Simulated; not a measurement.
EuMg15O16: single-point calculation (part 2 of 2)

Continued. System: EuMg15O16 (defect cell, 32 atoms in the cell). Method: DFT PBE+U, scalar-relativistic, plane waves, PAW, Ueff = 6 eV on Eu f, spin-polarised; cutoff 420 eV, 1×1×1 k-mesh, Gaussian smearing of 0.02 eV, collinear spins. The structure derives from a Materials Project entry. It belongs to a series of runs on one base structure; here: search for the state of the open shells.

Output, continued
```
--- Forces (eV/Å), atoms counted from 1 ---
  atom   1  Eu    -0.00000000    -0.00000000    -0.00000000
  atom   2  Mg     0.00000000     0.26519677    -0.26519677
  atom   3  Mg    -0.26519677     0.00000000    -0.26519677
  atom   4  Mg     0.00000000     0.00000000    -0.00000000
  atom   5  Mg     0.26519677    -0.26519677     0.00000000
  atom   6  Mg     0.00000000    -0.00000000    -0.00000000
  atom   7  Mg    -0.00000000    -0.26519677     0.26519677
  atom   8  Mg     0.26519677    -0.00000000    -0.26519677
  atom   9  Mg    -0.00000000    -0.26519677    -0.26519677
  atom  10  Mg     0.26519677    -0.00000000     0.26519677
  atom  11  Mg    -0.26519677    -0.26519677     0.00000000
  atom  12  Mg     0.00000000     0.00000000     0.00000000
  atom  13  Mg     0.26519677     0.26519677    -0.00000000
  atom  14  Mg     0.00000000     0.26519677     0.26519677
  atom  15  Mg    -0.26519677     0.00000000     0.26519677
  atom  16  Mg    -0.26519677     0.26519677    -0.00000000
  atom  17  O     -2.76928494    -0.00000000     0.00000000
  atom  18  O      0.00000000     0.00000000    -0.00000000
  atom  19  O     -0.00000000    -0.00000000     2.76928494
  atom  20  O      2.76928494    -0.00000000    -0.00000000
  atom  21  O     -0.00000000     0.00000000     0.00000000
  atom  22  O      0.00000000     0.00000000    -0.00000000
  atom  23  O      0.00000000     0.00000000     0.00000000
  atom  24  O      0.00000000    -0.00000000     0.00000000
  atom  25  O      0.00000000     0.00000000     0.00000000
  atom  26  O      0.00000000    -0.00000000    -0.00000000
  atom  27  O     -0.00000000     2.76928494    -0.00000000
  atom  28  O      0.00000000     0.00000000     0.00000000
  atom  29  O      0.00000000     0.00000000    -0.00000000
  atom  30  O      0.00000000    -0.00000000    -0.00000000
  atom  31  O     -0.00000000    -0.00000000    -2.76928494
  atom  32  O      0.00000000    -2.76928494     0.00000000
  max |Σ_I F_I| component: 1.33e-15 eV/Å
--- Band table (eV) ---
  k-point 0 ↑: bands = ["-63.8893", "-63.8851", "-63.8851", "-63.8851", "-63.8841", "-63.8841", "-63.8841", "-63.8835", "-63.8835", "-63.8835", "-63.8816", "-63.8816", "-63.4827", "-63.4827", "-63.4826", "-30.6777", "-30.6720", "-30.6720", "-30.6720", "-30.6698", "-30.6698", "-30.6698", "-30.6685", "-30.6685", "-30.6572", "-30.6572", "-30.6572", "-30.6526", "-30.6526", "-30.6526", "-30.6481", "-30.6481", "-30.6435", "-30.6435", "-30.6435", "-30.6381", "-30.6381", "-30.6381", "-30.6379", "-30.6379",
      "-30.6379", "-30.6371", "-30.6263", "-30.6263", "-30.6223", "-30.6223", "-30.6223", "-30.6219", "-30.6219", "-30.6219", "-30.6154", "-30.2622", "-30.2622", "-30.2622", "-30.2611", "-30.2611", "-30.2611", "-30.2101", "-30.2101", "-30.2101", "-26.5183", "-8.4866", "-8.3964", "-8.3964", "-8.3964", "-7.5032", "-7.5032", "-7.5032", "-7.4517", "-7.4517", "-7.3823", "-7.3823", "-7.3823", "-7.2259", "-7.0734", "-7.0734", "-6.8643", "-4.4827", "-4.4827", "-4.4827",
      "4.7979", "4.7979", "4.7979", "4.9979", "4.9979", "5.0568", "5.0568", "5.0568", "5.0844", "5.0844", "5.0844", "5.2451", "5.2451", "5.2451", "6.5561", "6.5561", "6.5561", "6.5699", "6.5926", "6.5926", "6.5926", "6.5992", "6.5992", "6.6701", "6.9707", "6.9707", "6.9707", "7.2101", "7.2101", "7.2101", "7.5264", "7.5264", "7.7048", "7.7048", "7.7048", "7.8772", "7.9059", "7.9059", "7.9059", "7.9883",
      "7.9883", "7.9883", "8.3945", "8.3945", "8.3945", "8.5926", "8.5926", "8.5926", "12.1268", "12.2917", "12.2917", "12.2917", "12.6151", "12.6151", "12.6151", "13.2131", "16.0029", "16.0029", "16.0029", "17.7868", "17.7868", "17.8146", "17.8146", "17.8146", "17.8445", "17.9506", "17.9506", "17.9506", "18.1355", "18.1355", "18.3056", "18.3056", "18.3056", "19.0027", "19.0027", "19.0027", "19.5139", "20.0534", "20.0534", "20.3351",
      "20.3930", "20.3930", "20.3930", "20.5691", "20.5691", "20.5691", "21.5570"]
  k-point 0 ↓: bands = ["-63.8888", "-63.8839", "-63.8839", "-63.8839", "-63.8836", "-63.8836", "-63.8836", "-63.8830", "-63.8830", "-63.8830", "-63.8811", "-63.8811", "-63.4825", "-63.4825", "-63.4824", "-30.6763", "-30.6714", "-30.6714", "-30.6714", "-30.6696", "-30.6696", "-30.6696", "-30.6679", "-30.6679", "-30.6562", "-30.6562", "-30.6562", "-30.6518", "-30.6518", "-30.6518", "-30.6480", "-30.6480", "-30.6429", "-30.6429", "-30.6429", "-30.6375", "-30.6375", "-30.6375", "-30.6375", "-30.6375",
      "-30.6375", "-30.6368", "-30.6256", "-30.6256", "-30.6221", "-30.6221", "-30.6221", "-30.6215", "-30.6215", "-30.6215", "-30.6150", "-30.2619", "-30.2619", "-30.2619", "-30.2608", "-30.2608", "-30.2608", "-30.2097", "-30.2097", "-30.2097", "-23.4965", "-8.4756", "-7.9091", "-7.9091", "-7.9091", "-7.5031", "-7.5031", "-7.5031", "-7.4529", "-7.4529", "-7.3781", "-7.3781", "-7.3781", "-7.2177", "-7.0771", "-7.0771", "-6.8310", "-2.8368", "-2.8368", "-2.8368",
      "4.8203", "4.8203", "4.8203", "5.0154", "5.0154", "5.0776", "5.0776", "5.0776", "5.1042", "5.1042", "5.1042", "5.3066", "5.3066", "5.3066", "6.5548", "6.5548", "6.5548", "6.6010", "6.6010", "6.6300", "6.6300", "6.6300", "6.7032", "6.7043", "6.9888", "6.9888", "6.9888", "7.2534", "7.2534", "7.2534", "7.5859", "7.5859", "7.7812", "7.7812", "7.7812", "7.8780", "7.9472", "7.9472", "7.9472", "7.9842",
      "7.9842", "7.9842", "8.4612", "8.4612", "8.4612", "8.8513", "8.8513", "8.8513", "13.2573", "16.4658", "16.4658", "16.4658", "17.8182", "17.8182", "17.8182", "17.8377", "17.8377", "17.9049", "17.9262", "17.9262", "17.9262", "18.1477", "18.1477", "18.3483", "18.3483", "18.3483", "19.1559", "19.1559", "19.1559", "19.5906", "19.9938", "20.0575", "20.0575", "20.3726", "20.3726", "20.3726", "20.3950", "20.3950", "20.3950", "21.4872",
      "21.4872", "21.4872", "21.5065", "21.5065", "21.5065", "22.1871", "22.1871"]
Occupation matrices written to [file]
--- Löwdin populations: 32 sites ---
  site symbol       q [e]    m [muB]
     0     Eu     17.3357     6.9556
     1     Mg      8.4380     0.0007
     2     Mg      8.4380     0.0007
     3     Mg      8.4683    -0.0001
     4     Mg      8.4380     0.0007
     5     Mg      8.4683    -0.0001
     6     Mg      8.4380     0.0007
     7     Mg      8.4380     0.0007
     8     Mg      8.4380     0.0007
     9     Mg      8.4380     0.0007
    10     Mg      8.4380     0.0007
    11     Mg      8.4683    -0.0001
    12     Mg      8.4380     0.0007
    13     Mg      8.4380     0.0007
    14     Mg      8.4380     0.0007
    15     Mg      8.4380     0.0007
    16      O      7.1628    -0.0012
    17      O      7.3759     0.0019
    18      O      7.1628    -0.0012
    19      O      7.1628    -0.0012
    20      O      7.3827    -0.0006
    21      O      7.3827    -0.0006
    22      O      7.3759     0.0019
    23      O      7.3827    -0.0006
    24      O      7.3759     0.0019
    25      O      7.3827    -0.0006
    26      O      7.1628    -0.0012
    27      O      7.3827    -0.0006
    28      O      7.3827    -0.0006
    29      O      7.3759     0.0019
    30      O      7.1628    -0.0012
    31      O      7.1628    -0.0012
  spilling = 0.008464 (of n_electrons = 263.000000)
--- Occupation matrices: 1 shell (run DFT+U table (all-electron-ortho-atomic); ε = 2.67e-4) ---
  Eu0 f_4F: site group Oh (m-3m)
  Eu0 f_4F up     Tr n = 6.9561  λ = 0.991 0.991 0.991 0.995 0.996 0.996 0.996  [3× z3 0.33 (T1u 1.00) T1u(1.00) | xyz 1.00 (A2u 1.00) A2u(1.00) | 3× z(x2-y2) 0.33 (T2u 1.00) T2u(1.00)]
  Eu0 f_4F dn     Tr n = 0.0605  λ = 0.002 0.006 0.006 0.006 0.014 0.014 0.014  [xyz 1.00 (A2u 1.00) A2u(1.00) | 3× z(x2-y2) 0.33 (T2u 1.00) T2u(1.00) | 3× z3 0.33 (T1u 1.00) T1u(1.00)]
  Tr n, λ and their labels are of the run-group-symmetrised matrices; stabiliser: 48 of 96 elements of G0×{1,Θ} (closed), max defect 3.9e-15 at τ = 5.7e-5
```

File populations.tsv
```
# site	symbol	l	j	q_up	q_dn
# orbitals = lowdin
# n_electrons = 263.000000
# spilling = 0.008464
# projection_atom_Eu: [Kr 4d10] 4f7 5s2 5p6 5d0 6s2
# projection_atom_Mg: [He] 2s2 2p6 3s2
# projection_atom_O: [He] 2s2 2p4
0	Eu	0_5S	-	0.968333	0.971601
0	Eu	0_6S	-	0.192247	0.179016
0	Eu	1_5P	-	2.986318	2.976140
0	Eu	2_5D	-	1.039958	0.970830
0	Eu	3_4F	-	6.958762	0.092476
1	Mg	0_2S	-	0.996835	0.996796
1	Mg	0_3S	-	0.222690	0.222052
1	Mg	1_2P	-	2.999840	2.999836
2	Mg	0_2S	-	0.996835	0.996796
2	Mg	0_3S	-	0.222690	0.222052
2	Mg	1_2P	-	2.999840	2.999836
3	Mg	0_2S	-	0.997566	0.997573
3	Mg	0_3S	-	0.236626	0.236764
3	Mg	1_2P	-	2.999898	2.999898
4	Mg	0_2S	-	0.996835	0.996796
4	Mg	0_3S	-	0.222690	0.222052
4	Mg	1_2P	-	2.999840	2.999836
5	Mg	0_2S	-	0.997566	0.997573
5	Mg	0_3S	-	0.236626	0.236764
5	Mg	1_2P	-	2.999898	2.999898
6	Mg	0_2S	-	0.996835	0.996796
6	Mg	0_3S	-	0.222690	0.222052
6	Mg	1_2P	-	2.999840	2.999836
7	Mg	0_2S	-	0.996835	0.996796
7	Mg	0_3S	-	0.222690	0.222052
7	Mg	1_2P	-	2.999840	2.999836
8	Mg	0_2S	-	0.996835	0.996796
8	Mg	0_3S	-	0.222690	0.222052
8	Mg	1_2P	-	2.999840	2.999836
9	Mg	0_2S	-	0.996835	0.996796
9	Mg	0_3S	-	0.222690	0.222052
9	Mg	1_2P	-	2.999840	2.999836
10	Mg	0_2S	-	0.996835	0.996796
10	Mg	0_3S	-	0.222690	0.222052
10	Mg	1_2P	-	2.999840	2.999836
11	Mg	0_2S	-	0.997566	0.997573
11	Mg	0_3S	-	0.236626	0.236764
11	Mg	1_2P	-	2.999898	2.999898
12	Mg	0_2S	-	0.996835	0.996796
12	Mg	0_3S	-	0.222690	0.222052
12	Mg	1_2P	-	2.999840	2.999836
13	Mg	0_2S	-	0.996835	0.996796
13	Mg	0_3S	-	0.222690	0.222052
13	Mg	1_2P	-	2.999840	2.999836
14	Mg	0_2S	-	0.996835	0.996796
14	Mg	0_3S	-	0.222690	0.222052
14	Mg	1_2P	-	2.999840	2.999836
15	Mg	0_2S	-	0.996835	0.996796
15	Mg	0_3S	-	0.222690	0.222052
15	Mg	1_2P	-	2.999840	2.999836
16	O	0_2S	-	0.884857	0.884429
16	O	1_2P	-	2.695935	2.697587
17	O	0_2S	-	0.916952	0.916763
17	O	1_2P	-	2.771950	2.770246
18	O	0_2S	-	0.884857	0.884429
18	O	1_2P	-	2.695935	2.697587
19	O	0_2S	-	0.884857	0.884429
19	O	1_2P	-	2.695935	2.697587
20	O	0_2S	-	0.918019	0.918068
20	O	1_2P	-	2.773046	2.773586
21	O	0_2S	-	0.918019	0.918068
21	O	1_2P	-	2.773046	2.773586
22	O	0_2S	-	0.916952	0.916763
22	O	1_2P	-	2.771950	2.770246
23	O	0_2S	-	0.918019	0.918068
23	O	1_2P	-	2.773046	2.773586
24	O	0_2S	-	0.916952	0.916763
24	O	1_2P	-	2.771950	2.770246
25	O	0_2S	-	0.918019	0.918068
25	O	1_2P	-	2.773046	2.773586
26	O	0_2S	-	0.884857	0.884429
26	O	1_2P	-	2.695935	2.697587
27	O	0_2S	-	0.918019	0.918068
27	O	1_2P	-	2.773046	2.773586
28	O	0_2S	-	0.918019	0.918068
28	O	1_2P	-	2.773046	2.773586
29	O	0_2S	-	0.916952	0.916763
29	O	1_2P	-	2.771950	2.770246
30	O	0_2S	-	0.884857	0.884429
30	O	1_2P	-	2.695935	2.697587
31	O	0_2S	-	0.884857	0.884429
31	O	1_2P	-	2.695935	2.697587
```

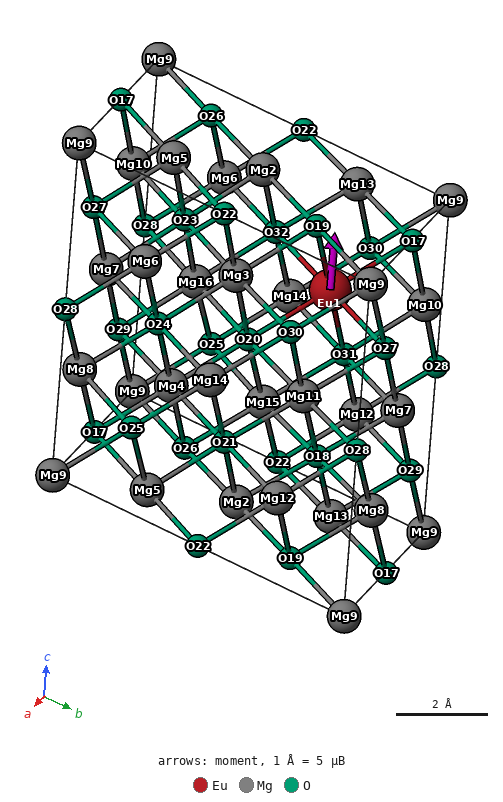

**Figure 1.** Magnetic moments of the sites as pink arrows (ball-and-stick view of the cell of the calculation, seen slightly off an axis; atoms are numbered from 1 in the order of the input); small moments hardly show. The run is collinear, so the axis drawn is arbitrary. Site moments: Eu1 (6.50 μB). They are counted near the atoms and needn't add up to the moment of the cell.

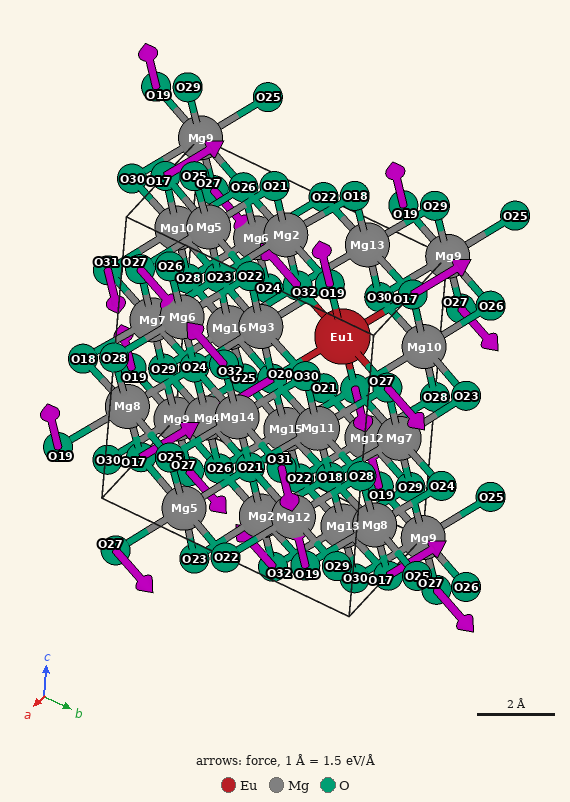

**Figure 2.** Forces on the atoms as pink arrows (ball-and-stick view of the cell of the calculation, seen slightly off an axis; bonded neighbours outside the cell are drawn too; atoms are numbered from 1 in the order of the input). The largest act on O17, O19, O20, O27, O31, O32 (2.77 eV/Å). 

The PBE+U single point behind this (32 atoms in its input) took 9.7 s of wall time on 8 threads of Intel Xeon at 2.5 GHz (Skylake/Cascade Lake), with a peak memory of 0.71 GiB. Launch command: `dft run input.yaml --threads 8 --pin off --max-ram 16384MiB --backend cpu --events-out ev --progress --plain --runs-dir out`. The host was shared, so the time is rough. The program was a development build.
